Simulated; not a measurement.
Geometry relaxation of WSi6 (part 3 of 3)

Continued. System: WSi6 (slab, 7 atoms in the cell). Method: DFT PBEsol, scalar-relativistic, plane waves, PAW, spin-polarised; cutoff 420 eV, 9×9×1 k-mesh, Gaussian smearing of 0.05 eV, collinear spins. The structure derives from a Materials Project entry. The input holds or restrains some coordinates. It belongs to a series of runs on one base structure; here: W over the place (0/6, 2/6) of the surface cell, its height relaxed.

Geometry of the input (Å; fractional positions):
```
3.8249  0.0000  0.0000
-1.9124  3.3125  0.0000
0.0000  0.0000  26.1211
Si 0.6667  0.3333  0.3254
Si 0.3333  0.6667  0.3559
Si 0.3333  0.6667  0.4465
Si 0.6667  0.3333  0.4756
Si 0.6667  0.3333  0.5673
Si 0.3333  0.6667  0.5929
W  0.3333  1.0000  0.6856
```

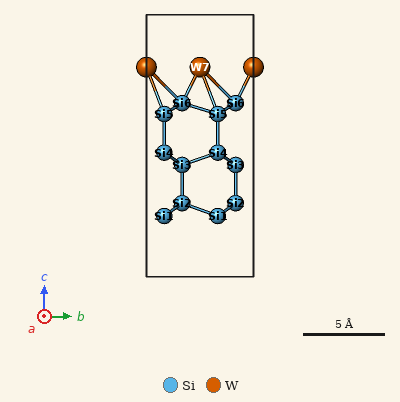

**Figure 1.** The geometry at step 2 of the log (ball-and-stick view of the 1 × 2 repeat of the cell, with the vacuum cut short, along the a axis; atoms are numbered from 1 in the order of the input).

## The program's output, continued
```
SCF iter   1: F=—  HF=-13977.713864 eV  |F-HF|=—  |Δ(HF+E_count)|=         —  Δρ=6.05e-3 (↑6.05e-3 ↓5.24e-3)  dr2=4.58e-2  dr2_m=8.98e-2  M=1.991 μB ∫|m|=3.536 μB  β_m=1.00  ethr=9.61e-4  p=0.040 e·Å  D=2.21e-2 V/Å  ΔV_dip=-0.58 eV  dr2_dipole=7.01e-3  V_vac-E_F(+/−)=4.31/4.89 eV  ⟨swp⟩=4.2  Hψ=6051  notcnv=0  defer=268
efield: sawtooth ramp at fractional position 0.9855 (handed on by an earlier solve), width 0.0400; the density the first Hamiltonian is built on has a dipole p = 0.040 e·Å; the dipole correction subtracts the counter field D = 2.21e-2 V/Å, which shifts the + side's vacuum level by -0.58 eV against the − side's; the planar-averaged density in the ramp window peaks in size at 1.2e-6 e/Å³
preconditioner: auto → LDOS  [metal: Δε(μ)=0.015 eV  Ē_g=6.545 eV  σ=0.050 eV  W_gap=0.17  n_scr=20 (ndim 8)  ℏωp=11.2 eV  f_vac=0.496  D(μ)=3.59/eV (n_scr^D=10)]
spin=Collinear: LDOS preconditioning applied to the charge; magnetization (m = ρ↑ − ρ↓) channel mixes plain (no charge-response kernel on spin).
SCF iter   2: F=—  HF=-13977.760930 eV  |F-HF|=—  |Δ(HF+E_count)|=         —  Δρ=1.88e-3 (↑1.88e-3 ↓1.37e-3)  dr2=2.11e-2  dr2_m=3.85e-3  M=1.876 μB ∫|m|=3.386 μB  β_m=0.30  ethr=1.21e-4  p=0.043 e·Å  D=2.34e-2 V/Å  ΔV_dip=-0.61 eV  dr2_dipole=1.56e-3  V_vac-E_F(+/−)=4.28/4.89 eV  ⟨swp⟩=2.0  Hψ=4886  notcnv=0  defer=266
Mixer restart at iter 2: flushing history
density mixer auto → msr1: a metal under ldos (density of states about μ 1.24 of a free-electron gas's, 20 screened modes)
SCF iter   3: F=—  HF=-13977.749597 eV  |F-HF|=—  |Δ(HF+E_count)|=   1.13e-2  Δρ=1.17e-3 (↑1.17e-3 ↓8.42e-4)  dr2=7.55e-3  dr2_m=1.34e-3  M=1.888 μB ∫|m|=3.405 μB  β_m=0.51  ethr=5.56e-5  p=0.044 e·Å  D=2.43e-2 V/Å  ΔV_dip=-0.63 eV  dr2_dipole=1.09e-3  V_vac-E_F(+/−)=4.26/4.90 eV  ⟨swp⟩=1.0  Hψ=2297  notcnv=0  defer=266
SCF iter   4: F=—  HF=-13977.742783 eV  |F-HF|=—  |Δ(HF+E_count)|=   6.81e-3  Δρ=2.43e-4 (↑1.81e-4 ↓2.43e-4)  dr2=3.98e-4  dr2_m=7.29e-5  M=1.915 μB ∫|m|=3.442 μB  β_m=0.63  ethr=1.99e-5  p=0.046 e·Å  D=2.54e-2 V/Å  ΔV_dip=-0.66 eV  dr2_dipole=8.26e-5  V_vac-E_F(+/−)=4.25/4.91 eV  ⟨swp⟩=2.5  Hψ=3348  notcnv=0  defer=266
SCF iter   5: F=—  HF=-13977.742994 eV  |F-HF|=—  |Δ(HF+E_count)|=   2.11e-4  Δρ=1.23e-4 (↑9.63e-5 ↓1.23e-4)  dr2=3.78e-5  dr2_m=3.21e-5  M=1.923 μB ∫|m|=3.454 μB  β_m=0.82  ethr=1.05e-6  p=0.046 e·Å  D=2.53e-2 V/Å  ΔV_dip=-0.66 eV  dr2_dipole=3.70e-6  V_vac-E_F(+/−)=4.26/4.92 eV  ⟨swp⟩=2.4  Hψ=3285  notcnv=0  defer=266
SCF iter   6: F=—  HF=-13977.743055 eV  |F-HF|=—  |Δ(HF+E_count)|=   6.10e-5  Δρ=4.45e-5 (↑4.45e-5 ↓2.91e-5)  dr2=1.52e-5  dr2_m=2.73e-6  M=1.927 μB ∫|m|=3.461 μB  β_m=0.77  ethr=9.94e-8  p=0.046 e·Å  D=2.53e-2 V/Å  ΔV_dip=-0.66 eV  dr2_dipole=1.51e-9  V_vac-E_F(+/−)=4.26/4.92 eV  ⟨swp⟩=2.2  Hψ=3971  notcnv=0  defer=266
SCF iter   7: F=—  HF=-13977.743053 eV  |F-HF|=—  |Δ(HF+E_count)|=   2.26e-6  Δρ=9.01e-6 (↑9.01e-6 ↓6.55e-6)  dr2=6.38e-7  dr2_m=1.16e-7  M=1.927 μB ∫|m|=3.462 μB  β_m=0.82  ethr=3.99e-8  p=0.046 e·Å  D=2.52e-2 V/Å  ΔV_dip=-0.66 eV  dr2_dipole=1.34e-7  V_vac-E_F(+/−)=4.26/4.92 eV  ⟨swp⟩=2.2  Hψ=3688  notcnv=0  defer=266
SCF iter   8: F=-13977.743053 eV  HF=-13977.743053 eV  |F-HF|=3.09e-7  |Δ(HF+E_count)|=   6.12e-7  Δρ=4.26e-6 (↑2.86e-6 ↓4.26e-6)  dr2=3.98e-7  dr2_m=1.91e-8  M=1.927 μB ∫|m|=3.462 μB  ethr=1.68e-9  p=0.046 e·Å  D=2.52e-2 V/Å  ΔV_dip=-0.66 eV  dr2_dipole=5.88e-8  V_vac-E_F(+/−)=4.26/4.92 eV  ⟨swp⟩=17.5  Hψ=21839  notcnv=0
SCF 4 converged in 8 iterations: F = -13977.743053 eV  dr2 = 3.98e-7
relax step   4: F+E_penalty+E_count = -13977.74305318 eV  Δ(F+E_penalty+E_count) = -1.457e-2 eV  max|allowed force component| = 9.736e-3 eV/Å  Δτ_max = 0.0806 Å  (8 SCF iters, dr2 threshold 1.19e-5 eV, accepted)
iter 1 solved again at ethr=4.26e-10 eV; its pass at ethr=3.10e-3 eV (dr2=1.62e-7 eV) is discarded
SCF iter   1: F=—  HF=-13977.743053 eV  |F-HF|=—  |Δ(HF+E_count)|=         —  Δρ=4.24e-6 (↑3.14e-6 ↓4.24e-6)  dr2=1.62e-7  dr2_m=2.87e-8  M=1.927 μB ∫|m|=3.462 μB  β_m=1.00  ethr=4.26e-10  p=0.046 e·Å  D=2.52e-2 V/Å  ΔV_dip=-0.66 eV  dr2_dipole=2.44e-11  V_vac-E_F(+/−)=4.26/4.92 eV  ⟨swp⟩=1.0  Hψ=6560  notcnv=0
efield: sawtooth ramp at fractional position 0.9855 (handed on by an earlier solve), width 0.0400; the density the first Hamiltonian is built on has a dipole p = 0.046 e·Å; the dipole correction subtracts the counter field D = 2.52e-2 V/Å, which shifts the + side's vacuum level by -0.66 eV against the − side's; the planar-averaged density in the ramp window peaks in size at 1.1e-6 e/Å³
preconditioner: auto → LDOS  [metal: Δε(μ)=0.005 eV  Ē_g=6.516 eV  σ=0.050 eV  W_gap=0.06  n_scr=14 (ndim 8)  ℏωp=11.2 eV  f_vac=0.496  D(μ)=3.56/eV (n_scr^D=10)]
spin=Collinear: LDOS preconditioning applied to the charge; magnetization (m = ρ↑ − ρ↓) channel mixes plain (no charge-response kernel on spin).
SCF iter   2: F=—  HF=-13977.743054 eV  |F-HF|=—  |Δ(HF+E_count)|=   8.90e-8  Δρ=3.19e-6 (↑2.51e-6 ↓3.19e-6)  dr2=1.09e-7  dr2_m=1.72e-8  M=1.927 μB ∫|m|=3.462 μB  β_m=0.64  ethr=4.26e-10  p=0.046 e·Å  D=2.52e-2 V/Å  ΔV_dip=-0.66 eV  dr2_dipole=4.16e-10  V_vac-E_F(+/−)=4.26/4.92 eV  ⟨swp⟩=2.4  Hψ=2994  notcnv=0
density mixer auto → msr1: a metal under ldos (density of states about μ 1.23 of a free-electron gas's, 20 screened modes)
SCF iter   3: F=-13977.743054 eV  HF=-13977.743054 eV  |F-HF|=2.14e-8  |Δ(HF+E_count)|=   1.44e-8  Δρ=8.13e-7 (↑8.13e-7 ↓7.37e-7)  dr2=1.07e-8  dr2_m=4.99e-10  M=1.927 μB ∫|m|=3.462 μB  ethr=2.63e-10  p=0.046 e·Å  D=2.52e-2 V/Å  ΔV_dip=-0.66 eV  dr2_dipole=7.41e-10  V_vac-E_F(+/−)=4.26/4.92 eV  ⟨swp⟩=8.3  Hψ=15883  notcnv=0
SCF 5 converged in 3 iterations: F = -13977.743054 eV  dr2 = 1.07e-8
relax step   5: F+E_penalty+E_count = -13977.74305359 eV  Δ(F+E_penalty+E_count) = -4.089e-7 eV  max|allowed force component| = 9.549e-3 eV/Å  Δτ_max = 0.0000 Å  (3 SCF iters, accepted)
WARN: The output density's exchange-correlation potential varies sharply where the density is thin. Do not read a vacuum level from v_tot or v_xc, or from such a field of the output density. On a cell that repeats whose density bears no net charge and no dipole along the vacuum's axis use v_es (v_loc + v_h of the components); under efield.dipole_correction with no amplitude use v_es + v_field, which holds any external_charges[].barrier, or the levels of the report's work_function block, which leave it out; under a non-zero efield.amplitude the vacuum is tilted and has no level; on a cell that repeats and bears such a dipole with no correction it is tilted too, and efield.dipole_correction with no amplitude gives each side of its ramp a level where efield: is served; in a cell that repeats whose density bears a net charge (total_charge, or a fill off its count) it is curved and has none; of a slab under crystal.periodic whose density bears no net charge use v_es, which has a level on each side, short of where the two are joined; of another it falls or rises all the way out and has none; of a slab beside external_charges read slab_vacuum_level instead, which it has where they leave it neutral. The grid or the basis barely resolves most such structure, and the values can differ between equally converged runs; as a rule a tighter scf.convergence.dr2_threshold does not remove it. Where the density itself ripples (under the LDA too) a higher basis.ecutwfc lessens it. The files hold the spikes' plane waves up to the density's cutoff. Files: v_tot_of_output_density and the like, and their columns of v_z.tsv (output.write_potential); v_xc_of_output_density and the like, and their columns of v_comp_z.tsv (output.write_potential_components). Measured: with its Gaussian average of σ = 0.25 Å subtracted twice, the exchange-correlation potential is over 0.1 eV at 13 of the grid points where the equally averaged density (valence and model cores) is under 1e-3 e/Å³, and 0.148 eV at the most among them, at an averaged density of 3.7e-9 e/Å³. The input density's (outcome.potential() and, of a run that writes arrays, v_tot and v_xc) is over 0.1 eV, so measured, at 115 points of its own thin density, 0.398 eV at the most. See output.write_potential in the manual, Limitations
SCF converged after 3 iterations
Magnetization: 1.9274 μB (19.9637 up, 18.0363 down)
Absolute magnetization: 3.4662 μB (∫|ρ↑−ρ↓|, with the PAW one-centre terms)
Spin contamination: 0.7681 ħ² per cell (⟨S²⟩ above its minimum at these occupations)
Per-site moments (μB) at R_I (Å): [(-0.19235637809024717, 0.9684117029052688), (-0.026373037304006443, 0.9684117029052688), (-0.039199821338926466, 0.9636467155961927), (0.0046765286756203775, 0.9636467155961927), (0.05001242419320856, 0.9519986775632194), (0.009305067370757236, 0.9519986775632194), (1.275409755384604, 0.9608550945731178)]
Free energy (F): -13977.743054 eV
Harris-Foulkes:  -13977.743054 eV  (|F-HF|=2.14e-8)
Internal energy: -13977.738604 eV  (E = F + TS)
E sigma→0 (E₀):  -13977.740829 eV
Entropy (-TS):   -0.004450 eV (-0.636 meV/atom)
Fermi energy:    0.653099 eV
Dipole field:    D = 0.025172 V/Å  (p = 0.046038 e·Å, saw-weighted, corrected)
Work function:   Φ+ = 4.2612 eV   Φ− = 4.9187 eV
Levels:          The Fermi level and band energies are counted from a zero that moves with the ramp; work functions are not
--- Per-component energies (eV) ---
  E_band       = -482.392205
  E_kinetic    = 684.208084
  E_local      = -15821.493876  (includes V_loc(G=0)·N_el)
  E_nonlocal   = 164.628403
  E_hartree    = 7572.119429
  E_xc         = -586.499128
  E_vxc        = -510.629929  (∫ρ·V_xc dr)
  E_paw        = -11430.196312  (= ΣΔE_a)
  E_vpaw       = -142.558005  (= ΣTr[D̂ρ^β])
  E_aug_tail   = -0.000028  (compensation charges beyond the density's cutoff)
  E_efield     = 0.000579  (sawtooth field / dipole correction)
  E_vefield    = -0.782373  (∫n·V_field dr)
  E_ewald      = 5439.083089
  E_core_change = 0.411156  (= ΣΔE_core)
  E_smearing   = -0.004450  (= −TS)
  E_closure    = -0.000000  (closes the sum)
  Σ components = -13977.743054   (vs F -13977.743054, Δ=0.00e0)
--- Forces (eV/Å), atoms counted from 1 ---
  atom   1  Si     0.00327238    -0.02584148     0.40948130
  atom   2  Si     0.00371989     0.01393413    -0.57471840
  atom   3  Si     0.01063894     0.02075664    -0.01630475
  atom   4  Si    -0.10297916    -0.10871507     0.10437717
  atom   5  Si    -0.05683833     0.34918858    -0.20596313
  atom   6  Si     0.52011620    -1.18372213     0.29265956
  atom   7  W     -0.37793845     0.93440440    -0.00954927
  max |Σ_I F_I| component: 1.75e-5 eV/Å
--- Band table (eV; the first three rows and the last of 82) ---
  k-point 0 ↑: bands = ["-73.7983", "-38.2139", "-38.1463", "-38.0239", "-11.2939", "-10.4860", "-9.4067", "-5.7114", "-3.9329", "-2.3341", "-1.4517", "-1.1022", "-0.7124", "-0.3726", "-0.2668", "-0.2236", "0.0358", "0.4619", "0.5862", "0.7460", "0.8547", "1.1850", "1.7735", "2.2604", "3.2112", "3.2713", "3.7690", "3.9926"]
  k-point 1 ↑: bands = ["-73.7982", "-38.2146", "-38.1481", "-38.0257", "-11.1483", "-10.3408", "-9.2600", "-5.6106", "-3.8192", "-2.6274", "-1.9280", "-1.3934", "-1.2270", "-0.6905", "-0.5120", "-0.3219", "-0.1315", "0.0286", "0.2893", "0.5702", "0.7350", "1.0712", "2.0810", "2.6381", "3.5292", "3.6462", "3.7554", "4.2930"]
  k-point 2 ↑: bands = ["-73.7979", "-38.2168", "-38.1525", "-38.0301", "-10.7183", "-9.9123", "-8.8268", "-5.4647", "-3.9749", "-3.6244", "-2.5797", "-2.3354", "-1.8321", "-1.5056", "-1.0211", "-0.6642", "-0.2544", "-0.1091", "0.2569", "0.3297", "0.4917", "1.2261", "2.1111", "2.4453", "3.1263", "3.7470", "4.5781", "4.7625"]
  k-point 40 ↓: bands = ["-72.9973", "-37.1215", "-37.0899", "-36.9576", "-9.5097", "-8.7954", "-7.7498", "-6.5732", "-5.7083", "-4.7224", "-3.5643", "-2.9422", "-2.3852", "-1.8736", "-1.5057", "-1.3590", "0.1589", "0.6058", "0.9808", "1.2446", "1.4889", "2.4218", "2.6632", "2.8815", "3.5215", "3.8322", "4.1084", "4.3458"]
--- Relaxed structure (5 steps of the walk, 5 accepted, 0 SCFs on fresh bases) ---
  F+E_penalty+E_count = -13977.74305359 eV   max|allowed force component| = 9.549e-3 eV/Å
  atoms:
    - { symbol: Si, position: [0.6666666667000001, 0.3333333333, 0.32540703399999993] }
    - { symbol: Si, position: [0.3333333333, 0.6666666667000001, 0.3559122531] }
    - { symbol: Si, position: [0.3333333333, 0.6666666667000001, 0.4464642099999999] }
    - { symbol: Si, position: [0.6666666667000001, 0.3333333333, 0.4756407863] }
    - { symbol: Si, position: [0.6666666667000001, 0.3333333333, 0.5672640818999999] }
    - { symbol: Si, position: [0.3333333333, 0.6666666667000001, 0.592936641] }
    - { symbol: W, position: [0.3333333332999999, 1.0, 0.6675674524527211] }
--- Löwdin populations: 7 sites ---
  site symbol       q [e]    m [muB]
     0     Si      3.9462    -0.6202
     1     Si      3.9717    -0.0017
     2     Si      3.9470    -0.0894
     3     Si      3.9465     0.0144
     4     Si      3.9888     0.1103
     5     Si      4.0137    -0.0141
     6      W     13.7794     2.4671
  spilling = 0.010702 (of n_electrons = 38.000000)
```

## File populations.tsv
```
# site	symbol	l	j	q_up	q_dn
# orbitals = lowdin
# n_electrons = 38.000000
# spilling = 0.010702
0	Si	0_3S	-	0.630543	0.705919
0	Si	1_3P	-	1.032479	1.577260
1	Si	0_3S	-	0.596456	0.594078
1	Si	1_3P	-	1.388557	1.392603
2	Si	0_3S	-	0.593142	0.610165
2	Si	1_3P	-	1.335680	1.408051
3	Si	0_3S	-	0.608103	0.601690
3	Si	1_3P	-	1.372323	1.364362
4	Si	0_3S	-	0.613053	0.590688
4	Si	1_3P	-	1.436509	1.348540
5	Si	0_3S	-	0.596838	0.597511
5	Si	1_3P	-	1.403003	1.416395
6	W	0_5S	-	0.990682	0.990617
6	W	0_6S	-	0.555071	0.424239
6	W	1_5P	-	2.991862	2.991783
6	W	2_5D	-	3.585604	1.249526
```

## Trajectory as extended XYZ (Å, eV, eV/Å), 5 frames, from step=1 to step=5
```
7
Lattice="3.8249 0.0000 0.0000 -1.9124 3.3125 0.0000 0.0000 0.0000 26.1211" Properties=species:S:1:pos:R:3:forces:R:3 step=1 energy=-13977.32197
Si    1.9124    1.1041    8.5000   -0.0008  -0.0128   0.4375
Si    0.0000    2.2083    9.2968    0.0095   0.0002  -0.6548
Si    0.0000    2.2083   11.6622   -0.0011   0.0240   0.0353
Si    1.9124    1.1041   12.4243   -0.0462  -0.0176   0.0519
Si    1.9124    1.1041   14.8176    0.0291   0.0658  -0.3091
Si    0.0000    2.2083   15.4882   -0.2050   0.1626   2.0084
W    -0.6375    3.3125   17.9082    0.2147  -0.2223  -1.5696
7
Lattice="3.8249 0.0000 0.0000 -1.9124 3.3125 0.0000 0.0000 0.0000 26.1211" Properties=species:S:1:pos:R:3:forces:R:3 step=2 energy=-13977.58785
Si    1.9124    1.1041    8.5000   -0.0068  -0.0186   0.4320
Si    0.0000    2.2083    9.2968    0.0132   0.0033  -0.6398
Si    0.0000    2.2083   11.6622    0.0056   0.0296   0.0270
Si    1.9124    1.1041   12.4243   -0.0620  -0.0363   0.0443
Si    1.9124    1.1041   14.8176    0.0291   0.1163  -0.3536
Si    0.0000    2.2083   15.4882   -0.0717  -0.1178   1.5813
W    -0.6375    3.3125   17.7132    0.0919   0.0245  -1.0886
7
Lattice="3.8249 0.0000 0.0000 -1.9124 3.3125 0.0000 0.0000 0.0000 26.1211" Properties=species:S:1:pos:R:3:forces:R:3 step=3 energy=-13977.72848
Si    1.9124    1.1041    8.5000   -0.0030  -0.0204   0.4008
Si    0.0000    2.2083    9.2968    0.0102   0.0122  -0.5700
Si    0.0000    2.2083   11.6622    0.0116   0.0162  -0.0208
Si    1.9124    1.1041   12.4243   -0.0877  -0.0684   0.0848
Si    1.9124    1.1041   14.8176   -0.0335   0.2456  -0.3008
Si    0.0000    2.2083   15.4882    0.2981  -0.7449   0.7498
W    -0.6375    3.3125   17.5182   -0.1957   0.5596  -0.3446
7
Lattice="3.8249 0.0000 0.0000 -1.9124 3.3125 0.0000 0.0000 0.0000 26.1211" Properties=species:S:1:pos:R:3:forces:R:3 step=4 energy=-13977.74305
Si    1.9124    1.1041    8.5000    0.0033  -0.0259   0.4095
Si    0.0000    2.2083    9.2968    0.0037   0.0139  -0.5747
Si    0.0000    2.2083   11.6622    0.0106   0.0208  -0.0163
Si    1.9124    1.1041   12.4243   -0.1030  -0.1087   0.1043
Si    1.9124    1.1041   14.8176   -0.0568   0.3491  -0.2058
Si    0.0000    2.2083   15.4882    0.5201  -1.1837   0.2927
W    -0.6375    3.3125   17.4376   -0.3779   0.9343  -0.0097
7
Lattice="3.8249 0.0000 0.0000 -1.9124 3.3125 0.0000 0.0000 0.0000 26.1211" Properties=species:S:1:pos:R:3:forces:R:3 step=5 energy=-13977.74305
Si    1.9124    1.1041    8.5000    0.0033  -0.0258   0.4095
Si    0.0000    2.2083    9.2968    0.0037   0.0139  -0.5747
Si    0.0000    2.2083   11.6622    0.0106   0.0208  -0.0163
Si    1.9124    1.1041   12.4243   -0.1030  -0.1087   0.1044
Si    1.9124    1.1041   14.8176   -0.0568   0.3492  -0.2060
Si    0.0000    2.2083   15.4882    0.5201  -1.1837   0.2927
W    -0.6375    3.3125   17.4376   -0.3779   0.9344  -0.0095
```

## Results in brief

| quantity | value |
| --- | --- |
| outcome | converged under the restraints of the input |
| electrons treated | 38 |
| free energy | −13977.7431 eV |
| work function, top face | 4.26 eV |
| work function, bottom face | 4.92 eV |
| Fermi energy | 0.653 eV |
| gap on the k-point mesh | none (metallic) |
| net moment of the cell | 1.93 μB |
| integrated absolute moment | 3.47 μB |
| final volume | 330.95 Å³ |
| work function (upper face) | 4.26 eV |
| largest force (length of the vector) at the end, held atoms and coordinates included | 1.326 eV/Å |
| hardware | 1 thread of Arm Neoverse V2, 24 GiB of memory available, shared host |
| wall time | 6.7 min |
| peak memory | 0.96 GiB |

The program warns: the exchange-correlation potential is rough where the density is thin. Spin–orbit coupling is left out, which matters for W.
